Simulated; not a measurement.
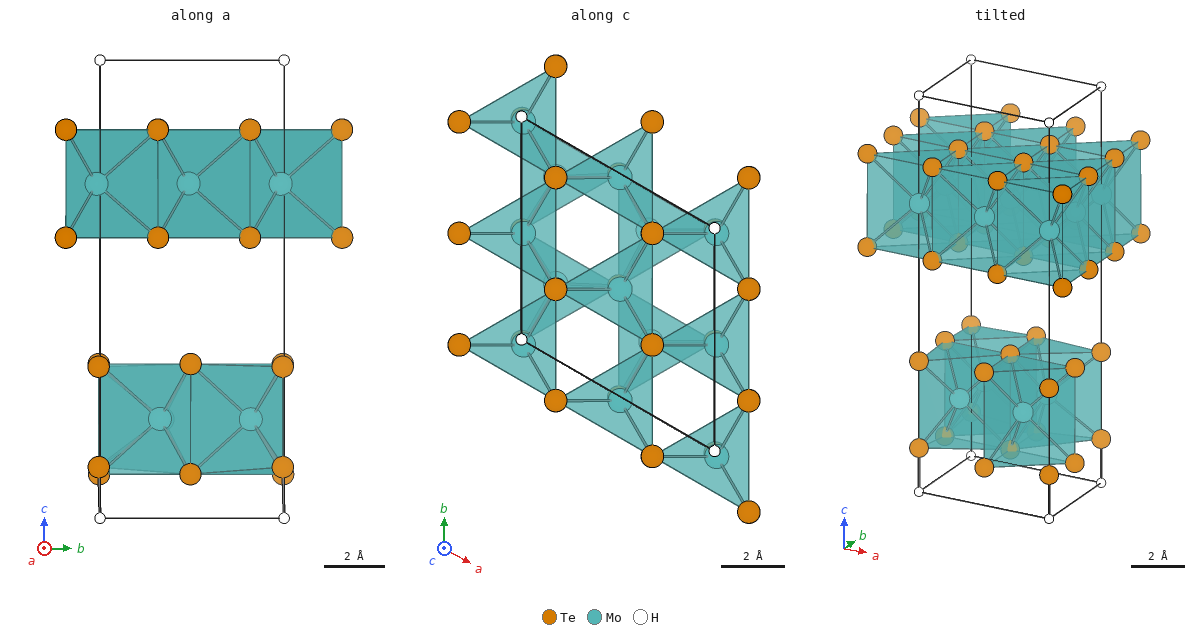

Polyhedral representation of a periodic structure, projected along the a axis, along the c axis and slightly off an axis. The parallelepiped is the simulation cell. Some atoms of the next cells are drawn as well. Cell: a = 7.113 Å, b = 7.113 Å, c = 15.332 Å, α = 90.00°, β = 90.00°, γ = 120.00°.

Chemical formula Te16Mo8H. Apart from translations it has no symmetry (space group P1). One cell contains 16 Te, 8 Mo, 1 H, 25 atoms in all. The polyhedra are MoTe6 trigonal prisms; they share edges. The Mo atoms are each bonded to six Te in a trigonal prismatic arrangement at about 2.7 to 2.8 Å. About every H there is one Te at about 1.7 Å. The contacts within bonding distance build Te8Mo4H and Te2Mo layers parallel to (001).

The model was built from a structure listed in the Materials Project, repeated into a supercell with a point defect put in. The atoms were relaxed in a fixed cell with the program, DFT PBE, scalar-relativistic, plane waves, PAW.

Timing: the PBE relaxation behind this (25 atoms in its input) took 5.1 min of wall time on 4 threads of Intel Xeon Platinum 8375C (Ice Lake), with a peak memory of 3.3 GiB. The host was shared, and the program was a development build.
